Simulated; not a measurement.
Consider Al$_{2}$Cu.

The calculation's input:

```
crystal:
  lattice:
    - [4.105182, 0.0, 0.0]
    - [0.0, 4.105182, 0.0]
    - [0.0, 0.0, 2.891313]
  atoms:
    - { symbol: Cu, position: [0.0, 0.0, 0.0] }
    - { symbol: Al, position: [0.0, 0.5, 0.5] }
    - { symbol: Al, position: [0.5, 0.0, 0.5] }
hamiltonian:
  xc: pbesol
  pseudopotentials: { kind: paw }
  dispersion: d3bjatm
kpoints:
  mp_grid: { grid: [7, 7, 9] }
scf:
  occupations: { method: fermi_dirac, width: 0.05 }
output:
  forces: true
  stress: true
  eigenvalues: true
  write_density: true
  write_potential: true
  elf: true
  volumetric_format: npy
relax:
  f_tol: 0.01
  max_steps: 40
  cell: { stress_tol: 0.05 }
```

Command:

```sh
dft run input.yaml --threads 2 --pin off --max-ram 5632MiB --backend cpu --events-out ev --progress --plain --runs-dir out
```

Below, planes, directions and counts refer to the conventional cell (a = 4.04 Å, b = 4.04 Å, c = 2.82 Å, α = 90.00°, β = 90.00°, γ = 90.00°).

The fields are those of the run's last geometry, not of the input's.

Space group P4/mmm; a structure from a database of computed crystals, not necessarily the ambient phase.

Computed with an electronic-structure code, Kohn-Sham DFT of a periodic cell, PBEsol with D3(BJ)-ATM, built-in PAW.

What will maps of the valence pseudo-density and electron localisation function show?

Answer. Al–Cu (2.46 Å): ρ at the midpoint is about 0.32 e/Å³; the ELF peaks at about 0.60 between the atoms.
Al–Al (2.82 Å): the density is about 0.22 e/Å³ at the midpoint; the ELF peaks at about 0.65 between the atoms.
Cu–Cu (2.82 Å): the density is about 0.24 e/Å³ at the midpoint; the ELF is about 0.25 at the midpoint; no shared electron pair shows on this line.

Does the calculation give a band gap?

Answer. It has no gap at the Fermi level in this calculation.

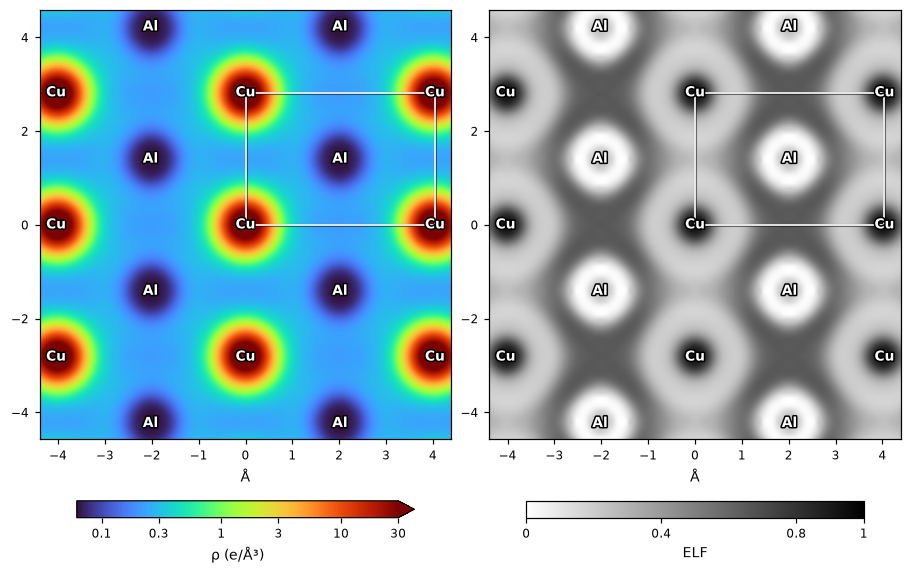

Computed valence pseudo-density and electron localisation function on the (100) plane of the conventional cell, in this order. 

The density is the valence pseudo-density of a PAW calculation; it isn't the true density close to the nuclei.

The run behind this (3 atoms in its input) needed 18 s (wall time) on 2 threads of Intel Xeon at 2.5 GHz (Skylake/Cascade Lake), with a peak memory of 0.39 GiB. The host was shared, so the time is rough. The program was a development build.
